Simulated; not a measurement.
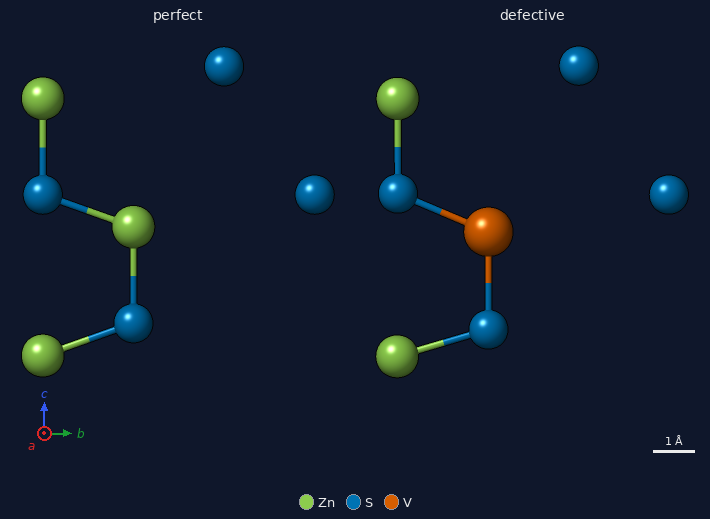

Left: perfect ZnS. Right: the same region with one point defect, after relaxing the atoms in a supercell of 42 sites. A ball-and-stick model of the atoms within 4.6 Å of one point, in a slice 3.4 Å thick across the line of sight, seen along the a axis.

Theory: DFT PBE, scalar-relativistic, plane waves, PAW. Settings: plane-wave cutoff 420 eV; k-point mesh 2 × 2 × 2; occupations gaussian; smearing width 0.01 eV; collinear spin. The cell is small and the k-mesh coarse, so the numbers are rough. A uniform background neutralises the charged cell. The axes drawn are those of the host's conventional cell.

Question: What kind of defect was made?

Answer: A zinc atom is replaced by vanadium.

The charge state of the cell is −1.

Question: What does the relaxation do around it?

Answer: In the host the Zn atom has 4 S at 2.36 Å; the V atom ends with 4 S at 2.39 to 2.41 Å. Of the host's atoms, a sulfur atom moves furthest from its site, by 0.16 Å. The V atom itself moves about 0.13 Å from where it was put, the exact value depending on how a shift of the host is counted.

Wall-clock times with 42 atoms in the input, where recorded: PBE single point, 11 s on 4 threads of Intel Xeon 6975P-C (Granite Rapids); PBE relaxation, 3.8 min on 4 threads of Arm Neoverse V1. The times give a sense of scale, and aren't a controlled comparison. The machines were shared, so the times are rough. The program was a development build.
